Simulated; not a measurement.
AlGa$_{3}$N$_{4}$: several calculations on one system

**1. Relaxation**

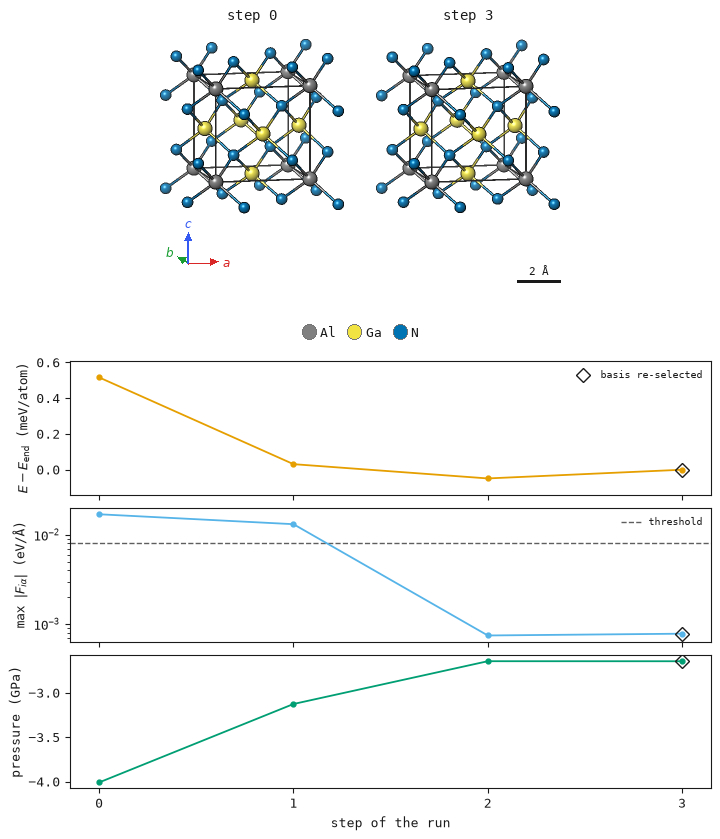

First and last geometry of a relaxation of a crystal of AlGa₃N₄ (set up in P-42m), with the history of the run. Style: ball-and-stick. Shown: the cell of the calculation, slightly off an axis.

Case: biaxial strain in the a-b plane of +1.5 %; c and atoms relaxed.

The calculation used DFT r2SCAN, scalar-relativistic, plane waves, PAW.

Input file:
```yaml
crystal:
  lattice:
    - [4.5323246117, 0.0, 0.0]
    - [0.0, 4.5323246117, 0.0]
    - [0.0, 0.0, 4.4251563451]
  atoms:
    - { symbol: Al, position: [0.0, 0.0, 0.0] }
    - { symbol: Ga, position: [0.5, 0.5, 0.0] }
    - { symbol: Ga, position: [0.5, 0.0, 0.5] }
    - { symbol: Ga, position: [0.0, 0.5, 0.5] }
    - { symbol: "N", position: [0.7553510551, 0.7553510551, 0.2446489449] }
    - { symbol: "N", position: [0.7553510551, 0.2446489449, 0.7553510551] }
    - { symbol: "N", position: [0.2446489449, 0.7553510551, 0.7553510551] }
    - { symbol: "N", position: [0.2446489449, 0.2446489449, 0.2446489449] }
basis:
  ecutwfc: 500
kpoints:
  mp_grid: { grid: [6, 6, 6] }
hamiltonian:
  xc: r2scan
scf:
  occupations: { method: gaussian, width: 0.02 }
output:
  forces: true
  stress: true
  eigenvalues: true
relax:
  adjacent_minimum: "off"
  f_tol: 0.008
  max_steps: 40
  cell: { stress_tol: 0.015, fix: [a, b, gamma] }
```

Launched with:
```bash
dft run input.yaml --threads 2 --pin off --max-ram 5120MiB --backend cpu --events-out ev --progress --plain --runs-dir out
```

Question: Read the history and describe the run.

Answer: It converged. The energy falls by 0.5 meV per atom in 2 accepted moves (3 points after the start). Largest force component: 0.017 eV/Å at the start, 0.00078 eV/Å at the end. The pressure goes from −4.01 to −2.64 GPa. At 1 point the geometry stayed and the basis and grid were re-selected for the new cell (energy shift of less than 0.05 meV per atom at most each time). The atoms keep their places relative to the cell (all moves are under 0.005 Å). The volume changes by −0.7 %, with a = b unchanged at 4.532 Å, c 4.425 → 4.392 Å (−0.7 %). Some distances before and after: Ga2–N5 1.962 → 1.957 Å, Al1–N5 1.906 → 1.901 Å. The space group stays P-42m (No. 111). Cost: 120 s on 2 threads of Intel(R) Xeon(R) Processor @ 2.50GHz (Skylake/Cascade Lake), with other jobs on the host, peak memory 0.62 GiB.

**2. Relaxation**

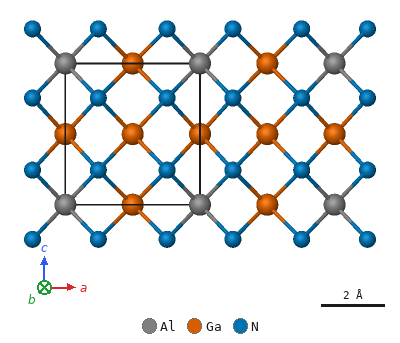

A crystal of AlGa₃N₄ (set up in P-42m), before the relaxation. The picture is a ball-and-stick view of the cell of the calculation, repeated 2 × 1 × 1 with one cell outlined, seen along the b axis.

Case: biaxial strain in the a-b plane of -3.0 %; c and atoms relaxed.

Theory: DFT r2SCAN, scalar-relativistic, plane waves, PAW.

Input file:
```yaml
crystal:
  lattice:
    - [4.3313841117, 0.0, 0.0]
    - [0.0, 4.3313841117, 0.0]
    - [0.0, 0.0, 4.5457206451]
  atoms:
    - { symbol: Al, position: [0.0, 0.0, 0.0] }
    - { symbol: Ga, position: [0.5, 0.5, 0.0] }
    - { symbol: Ga, position: [0.5, 0.0, 0.5] }
    - { symbol: Ga, position: [0.0, 0.5, 0.5] }
    - { symbol: "N", position: [0.7554792181, 0.7554792181, 0.2448487803] }
    - { symbol: "N", position: [0.7554792181, 0.2445207819, 0.7551512197] }
    - { symbol: "N", position: [0.2445207819, 0.7554792181, 0.7551512197] }
    - { symbol: "N", position: [0.2445207819, 0.2445207819, 0.2448487803] }
basis:
  ecutwfc: 500
kpoints:
  mp_grid: { grid: [6, 6, 6] }
hamiltonian:
  xc: r2scan
scf:
  occupations: { method: gaussian, width: 0.02 }
output:
  forces: true
  stress: true
  eigenvalues: true
  write_density: true
  write_potential: true
  elf: true
  volumetric_format: npy
relax:
  adjacent_minimum: "off"
  f_tol: 0.008
  max_steps: 40
  cell: { stress_tol: 0.015, fix: [a, b, gamma] }
```

Launched with:
```bash
dft run input.yaml --threads 2 --pin off --max-ram 5120MiB --backend cpu --events-out ev --progress --plain --runs-dir out
```

Q: Predict the outcome.

A: No atom moves by more than 0.005 Å relative to the cell. The volume changes by +1.2 %, with a = b unchanged at 4.331 Å, c 4.546 → 4.602 Å (+1.2 %). Among the contacts that change: Ga2–N5 1.920 → 1.930 Å, Al1–N5 1.866 → 1.874 Å. The space group stays P-42m (No. 111). After 3 accepted moves (4 points after the start) the energy has fallen by 14.7 meV per cell of the calculation. Largest force component: 0.012 eV/Å at the start, 0.00028 eV/Å at the end. The pressure goes from 9.25 to 6.28 GPa. At 1 point the geometry stayed and the basis and grid were re-selected for the new cell (energy shift of 0.6 meV per cell of the calculation at most each time). Cost: 2.1 min on 2 threads of Intel(R) Xeon(R) Processor @ 2.50GHz (Skylake/Cascade Lake), with other jobs on the host, peak memory 0.58 GiB.

Step by step:

```
step  E − E(0), meV/atom  largest force component, eV/Å  pressure, GPa  volume, Å³/atom                      note
   0                0.00                         0.0118           9.25           10.660                          
   1               -1.55                         0.0173           7.32           10.745                          
   2               -1.76                         0.0024           6.29           10.792                          
   3               -1.76                         0.0003           6.27           10.793                          
   4               -1.84                         0.0003           6.28           10.793  same geometry, new basis
```

After the run, drawn alike:

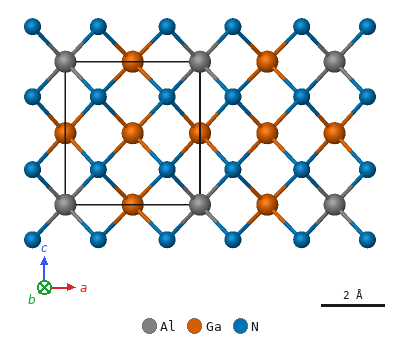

**3. A change**

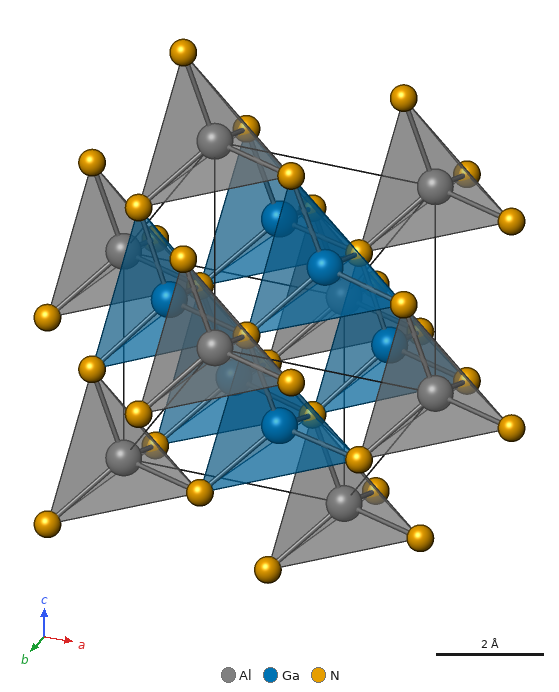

This is crystalline AlGa$_{3}$N$_{4}$ (set up in P-43m). Style: polyhedral. Shown: the cell of the calculation, from a free direction.

The calculation used DFT r2SCAN, scalar-relativistic, plane waves, PAW. (plane-wave cutoff 500 eV; k-point mesh 6 × 6 × 6; occupations gaussian; smearing width 0.02 eV; no spin polarisation)

Now this is done to it. Biaxial strain in the a–b plane, −1.5 %, is applied. The c axis and the atoms are relaxed.

Predict the response.

It costs 4.5 meV per atom. Pressure: 0.0 GPa before, 3.0 GPa after. The principal stresses (compression positive) are 0.0 GPa along c and 4.4 GPa across it. The drawn cell changes as follows: a = b 4.465 → 4.398 Å (−1.5 %), c 4.465 → 4.535 Å (+1.6 %); the volume changes by −1.5 %. No atom moves by more than 0.005 Å relative to the cell. Among the bonded contacts that change: Ga–N 1.948 → 1.939 Å, Al–N 1.892 → 1.883 Å. The space group (tolerance 0.01 Å) goes from P-43m (No. 215) to P-42m (No. 111).

The changed structure in the same view:

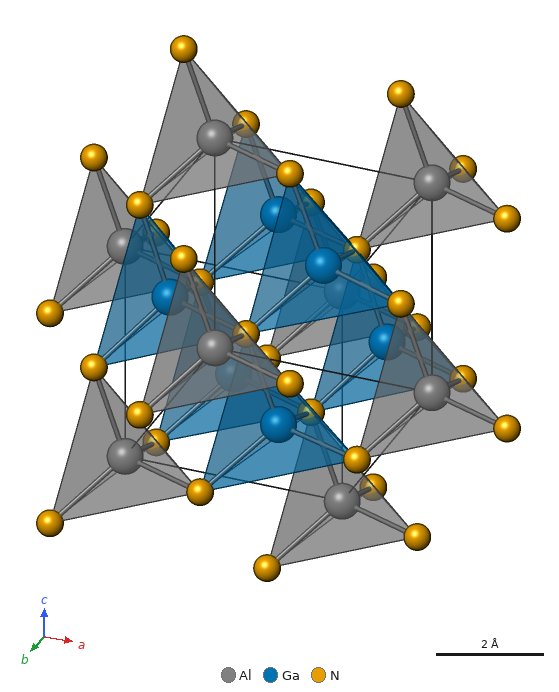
